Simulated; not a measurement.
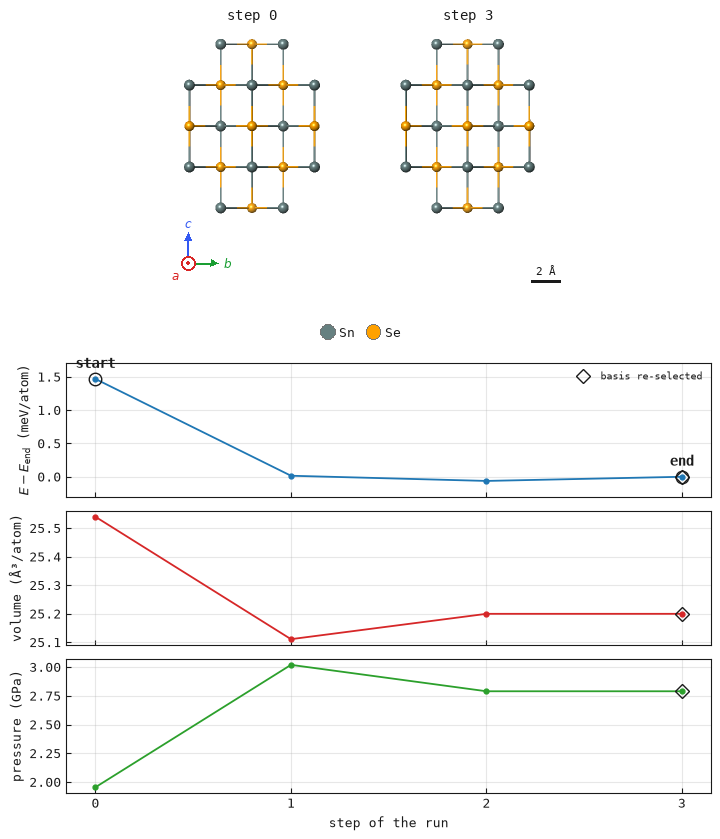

First and last geometry of a relaxation of a crystal of SnSe (set up in Immm), with the history of the run. The picture is a ball-and-stick view of the conventional cell (2 times the calculation's cell), seen along the a axis. Lengths and directions refer to the drawn axes.

Case: film's bulk on the substrate's plane, third vector and atoms relaxed.

Computed with DFT PBEsol, scalar-relativistic, plane waves, PAW.

The input:
```yaml
crystal:
  lattice:
    - [4.0583734766, 0.0, 0.0]
    - [0.0, 5.7394068117, 0.0]
    - [2.0291867383, 2.8697034059, 2.1929591597]
  atoms:
    - { symbol: Sn, position: [0.0, 0.5, 0.0] }
    - { symbol: Se, position: [0.0, 0.0, 0.0] }
basis:
  ecutwfc: 420
kpoints:
  mp_grid: { grid: [7, 5, 12] }
hamiltonian:
  xc: pbesol
scf:
  occupations: { method: gaussian, width: 0.02 }
output:
  forces: true
  stress: true
  eigenvalues: true
relax:
  adjacent_minimum: "off"
  f_tol: 0.01
  max_steps: 50
  cell: { fix: [a, b, gamma], stress_tol: 0.1 }
```

Command:
```bash
dft run input.yaml --threads 2 --pin off --max-ram 5120MiB --backend cpu --events-out ev --progress --plain --runs-dir out
```

What do the curves and the structures tell?

Answer. It converged. No atom moves by more than 0.005 Å relative to the cell. The drawn cell changes as follows: a unchanged at 4.058 Å, b 4.386 → 4.328 Å (−1.3 %), c unchanged at 5.739 Å; the volume changes by −1.3 %. Near-neighbour distances that change, for instance: Sn1–Se2 2.988 → 2.967 Å. The space group, which depends on the tolerance, stays Immm (No. 71). After 2 accepted moves (3 points after the start) the energy has fallen by 1.5 meV per atom. All forces vanish by symmetry, so only the cell relaxes. Pressure: 1.96 GPa at the start and 2.79 GPa at the end. The SCF was repeated once at an unchanged geometry on a basis and grid sized afresh for the cell, which shifted the energy by 0.1 meV per atom at most.

Timing: the PBEsol cell relaxation behind this (2 atoms in its input) took 22 s of wall time on 2 threads of Arm Neoverse V2, with a peak memory of 0.49 GiB. The host was shared with other jobs. The program was a development build.
